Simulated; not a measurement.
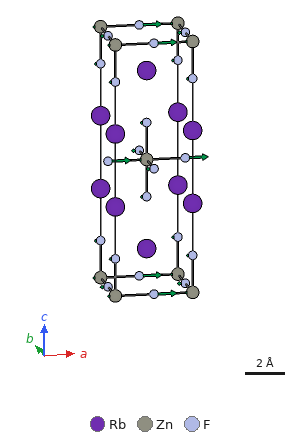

Normal modes of a crystal of Rb$_{2}$ZnF$_{4}$, space group I4/mmm (No. 139), at the zone centre. The optical levels lie at 75 (×2), 105 (×2), 117, 125, 155 (×2), 161 (×2), 185, 185 (×2), 253, 339, 350, 360 (×2) cm⁻¹. One mode is drawn. The green arrows are the displacements of the atoms (eigenvector over the root of the mass), of arbitrary overall length and sign. A ball-and-stick model of the conventional cell (2 times the calculation's cell), seen slightly off an axis. Lengths and directions refer to the drawn axes. Only the shorter bonds are drawn.

Method: DFT PBEsol, scalar-relativistic, plane waves, PAW. Set-up: plane-wave cutoff 420 eV; k-point mesh 8 × 8 × 8; occupations gaussian; smearing width 0.05 eV; no spin polarisation.

Frequencies are those without the non-analytic (LO–TO) term.

### To which level does it belong?

The level at 360 cm⁻¹. This is the E_u mode (doubly degenerate; one member of the set is drawn), the highest optical level, infrared-active by symmetry. The Rb atoms hardly move; it stretches the F–Zn bonds (2.07 Å); the kinetic energy is shared as F 94 %, Zn 6 %.

Time and hardware: the PBEsol phonon run behind this needed 3.8 min (wall time) on 2 threads of Arm Neoverse V1, with a peak memory of 0.81 GiB. Launch command: `dft run input.yaml --threads 2 --pin off --max-ram 5120MiB --backend cpu --events-out ev --progress --plain --runs-dir out`. The host was shared, and the program was a development build.
